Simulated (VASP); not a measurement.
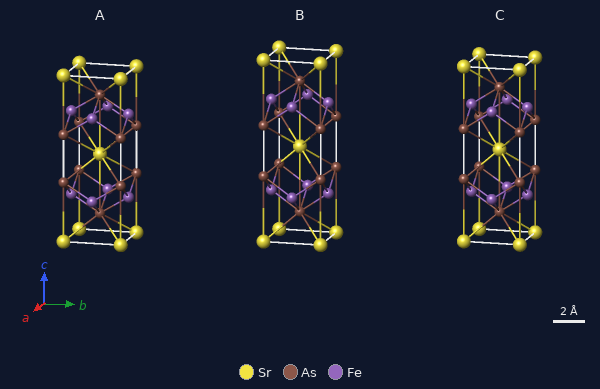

3 geometries from one relaxation of crystalline SrFe2As2 (set up in I4/mmm), in shuffled order. A ball-and-stick model of the conventional cell (2 times the calculation's cell), seen slightly off an axis. Lengths and directions refer to the drawn axes.

The run lets cell and atoms move.

Computed with VASP, Kohn-Sham DFT of a periodic cell, BLYP with D3(BJ), VASP PAW PBE potentials, recommended. (plane-wave cutoff 600 eV; k-point mesh 7 × 7 × 7; occupations fermi-dirac; smearing width 0.05 eV; collinear spin)

Order the frames from highest to lowest energy.

B, C, A. They are steps 0, 4, 11, at +49.7 meV per atom, +7.5 meV per atom relative to the last. The largest moves relative to the cell, 0.041 Å, are those of As atoms. Sr and Fe stay in place. The drawn cell changes as follows: a = b 3.924 → 3.940 Å (+0.4 %), c 12.364 → 11.321 Å (−8.4 %); the volume changes by −7.7 %. Near-neighbour distances that change, for instance: As–Sr 4.451 → 4.034 Å, As–Fe 2.387 → 2.309 Å, As–Sr 3.271 → 3.226 Å. Among the angles between lasting bonds that change: As–Fe–As 110.5° → 117.1°, As–Fe–As 108.9° → 105.8°. The space group stays I4/mmm (No. 139). The energy falls by 49.7 meV per atom in 11 geometry steps. Largest force component: 0.99 eV/Å at the start, 0.0069 eV/Å at the end. Pressure: −7.05 GPa at the start and 0.04 GPa at the end. It ran on 1 thread of Intel(R) Xeon(R) 6975P-C (Granite Rapids), with other jobs on the host.

The BLYP+D3(BJ) cell relaxation behind this (5 atoms in its input) took 50 min of wall time on one MPI rank of Intel Xeon 6975P-C (Granite Rapids). The command was `mpirun -np 1 vasp_std > vasp.out`. The machine was shared with other jobs.
